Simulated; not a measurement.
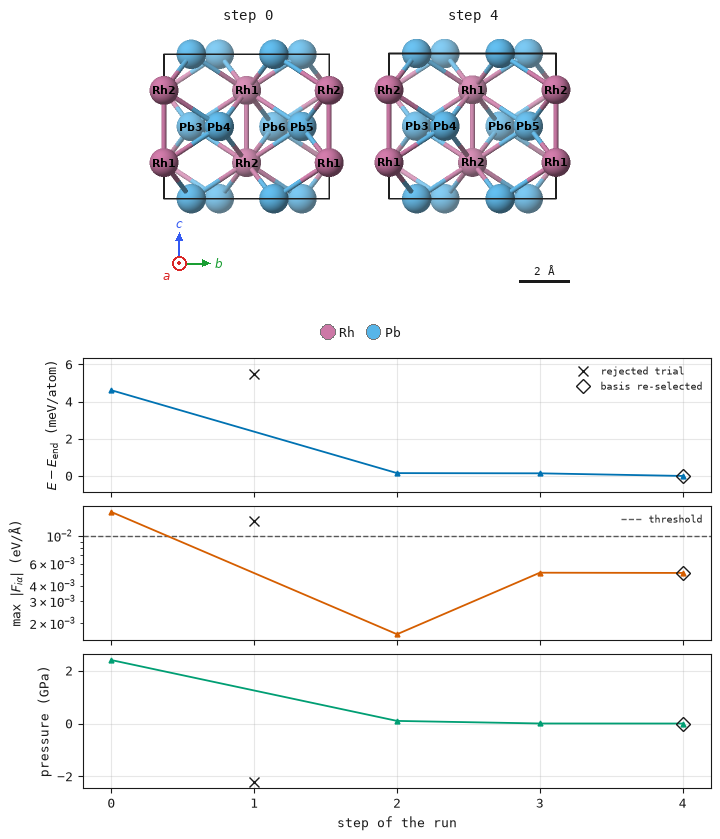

First and last geometry of a relaxation of solid RhPb2 (set up in I4/mcm), with the history of the run. The picture is a ball-and-stick view of the conventional cell (2 times the calculation's cell), seen along the a axis. Lengths and directions refer to the drawn axes.

All numbers below come from DFT PBE, scalar-relativistic, plane waves, PAW. (plane-wave cutoff 420 eV; k-point mesh 8 × 8 × 8; occupations gaussian; smearing width 0.1 eV; no spin polarisation; cell and atoms relaxed; force threshold 0.01 eV/Å; at most 80 steps)

> Did the run converge, and what did it change?

It converged. After 2 accepted moves (4 points after the start) the energy has fallen by 4.6 meV per atom. The largest force component goes from 0.016 to 0.0051 eV/Å. Pressure: 2.40 GPa at the start and 0.00 GPa at the end. The line search rejected the trial step at point 1 of the run. The SCF was repeated once at an unchanged geometry on a basis and grid sized afresh for the cell, which shifted the energy by 0.1 meV per atom at most. The largest moves relative to the cell, 0.004 Å, are those of Pb3, Pb4, Pb5 and Pb6. Pb5 goes along [1 −1 0]. Rh stays in place. Cell: a = b 6.732 → 6.806 Å (+1.1 %), c 5.887 → 5.921 Å (+0.6 %). Volume +2.8 %. Some distances before and after: Pb3–Pb5 3.149 → 3.192 Å, Rh1–Pb3 2.912 → 2.939 Å, Rh1–Rh2 2.943 → 2.960 Å. The space group stays I4/mcm (No. 140).

```tsv
step	E − E(0), meV/atom	largest force component, eV/Å	pressure, GPa	volume, Å³/atom	note
0	0.00	0.0155	2.40	22.235	
1	0.87	0.0132	-2.22	23.566	rejected
2	-4.46	0.0016	0.10	22.826	
3	-4.47	0.0051	0.00	22.856	
4	-4.61	0.0051	0.00	22.856	same geometry, new basis
```

Run time: the PBE cell relaxation behind this (6 atoms in its input) needed 2.7 min on one thread of Arm Neoverse V1, with a peak memory of 0.61 GiB. Launch command: `dft run input.yaml --threads 1 --pin off --max-ram 2560MiB --backend cpu --events-out ev --progress --plain --runs-dir out`. The host was shared, and the program was a development build.
